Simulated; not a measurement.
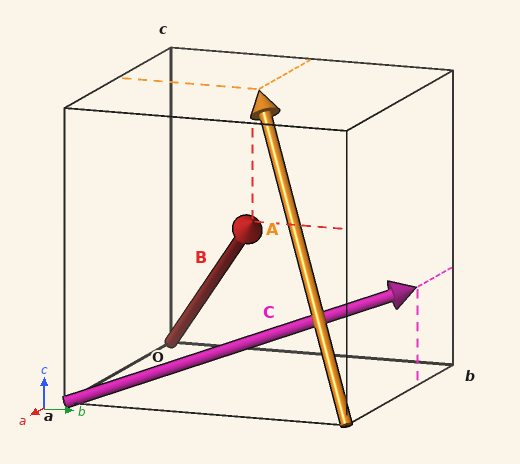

Crystal: CeN, a calculation's input that goes back to an entry of the Crystallography Open Database (an earlier step may have relaxed or displaced it). Each arrow starts at a corner of the unit cell and ends on its surface; where a tip isn't a corner, dashed lines run from it parallel to the axes. Symmetry computed with spglib at a tolerance of 0.002 Å; standard conventional cell.

a = 5.011 Å, b = 5.011 Å, c = 5.011 Å, α = 90.00°, β = 90.00°, γ = 90.00°.

Question: Which lattice directions are drawn?

Answer: Arrow A runs from (1, 1, 0) to (1/2, 1/2, 1), so [−1 −1 2]; Arrow B runs from (0, 0, 0) to (1, 2/3, 2/3), so [3 2 2]; Arrow C runs from (1, 0, 0) to (1/3, 1, 1/3), so [−2 3 1].

Question: How long is the vector ua + vb + wc in each case, and what angles do the directions make?

Answer: A 12.274 Å; B 20.661 Å; C 18.749 Å. A–B: 95.7°. A–C: 83.7°. B–C: 82.6°.

Timing: the run behind this (2 atoms in its input) took 49 s on one thread (processor not recorded). The program was a development build.
